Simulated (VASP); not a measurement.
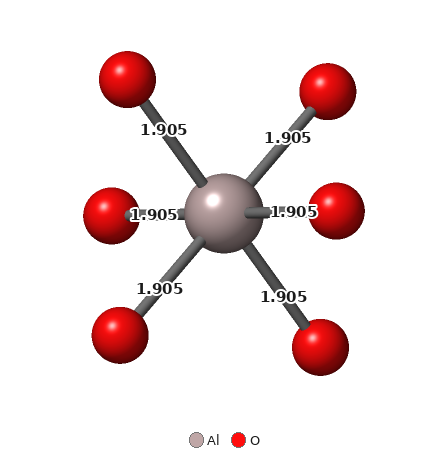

The surroundings of site Al1 (at 0.333, 0.667, 0.167) in LaAlO3 (R-3c, No. 167), with bond lengths in Å.

Source of the atomic positions: an entry of the Crystallography Open Database, as set up for an electronic-structure calculation.

```yaml
crystal:
  lattice:
    - [5.38641, 0.00000, 0.00000]
    - [-2.69321, 4.66477, 0.00000]
    - [0.00000, 0.00000, 13.19070]
  atoms:
    - { symbol: La, position: [0.33333, 0.66667, 0.41667] }
    - { symbol: La, position: [0.33333, 0.66667, 0.91667] }
    - { symbol: Al, position: [0.33333, 0.66667, 0.16667] }
    - { symbol: Al, position: [0.00000, 0.00000, 0.00000] }
    - { symbol: O, position: [0.17827, 0.84493, 0.08333] }
    - { symbol: O, position: [0.66667, 0.82173, 0.08333] }
    - { symbol: O, position: [0.15507, 0.33333, 0.08333] }
    - { symbol: O, position: [0.48840, 0.48840, 0.25000] }
    - { symbol: O, position: [0.00000, 0.51160, 0.25000] }
    - { symbol: O, position: [0.51160, 0.00000, 0.25000] }
    - { symbol: La, position: [0.00000, 0.00000, 0.75000] }
    - { symbol: La, position: [0.00000, 0.00000, 0.25000] }
    - { symbol: Al, position: [0.00000, 0.00000, 0.50000] }
    - { symbol: Al, position: [0.66667, 0.33333, 0.33333] }
    - { symbol: O, position: [0.84493, 0.17827, 0.41667] }
    - { symbol: O, position: [0.33333, 0.15507, 0.41667] }
    - { symbol: O, position: [0.82173, 0.66667, 0.41667] }
    - { symbol: O, position: [0.15507, 0.82173, 0.58333] }
    - { symbol: O, position: [0.66667, 0.84493, 0.58333] }
    - { symbol: O, position: [0.17827, 0.33333, 0.58333] }
    - { symbol: La, position: [0.66667, 0.33333, 0.08333] }
    - { symbol: La, position: [0.66667, 0.33333, 0.58333] }
    - { symbol: Al, position: [0.66667, 0.33333, 0.83333] }
    - { symbol: Al, position: [0.33333, 0.66667, 0.66667] }
    - { symbol: O, position: [0.51160, 0.51160, 0.75000] }
    - { symbol: O, position: [0.00000, 0.48840, 0.75000] }
    - { symbol: O, position: [0.48840, 0.00000, 0.75000] }
    - { symbol: O, position: [0.82173, 0.15507, 0.91667] }
    - { symbol: O, position: [0.33333, 0.17827, 0.91667] }
    - { symbol: O, position: [0.84493, 0.66667, 0.91667] }
```

Bond valence s = exp((R0 − d)/b), R0 fitted to published crystal structures with b = 0.37 Å; R0 in Å: Al3+–O 1.637.

**Calculate the bond-valence sum of Al1 from the bonds drawn.**

6 × 0.485 = 2.91 v.u., against a formal valence of 3: a close match.

Further R0 (Å): La3+–O 2.164.

**And over the whole structure?**

```tsv
site	x, y, z	formal valence	bond-valence sum	difference
La1	0.333, 0.667, 0.417	+3	2.92	-0.08
Al1	0.333, 0.667, 0.167	+3	2.93	-0.07
O1	0.178, 0.845, 0.083	−2	1.95	-0.05
```

These sums include all anions within 5 Å. The global instability index (root mean square of the differences over all atoms) is 0.06 v.u.: little strain. The cell was not relaxed for this table, and a volume that is off by a few per cent shifts all sums together.

Timing: the PBE single point behind this (10 atoms in its input) took 3.1 min of wall time on one MPI rank of Intel Xeon Platinum 8259CL (Skylake/Cascade Lake). Launch command: `mpirun -np 1 vasp_std > vasp.out`. The host was shared with other jobs.
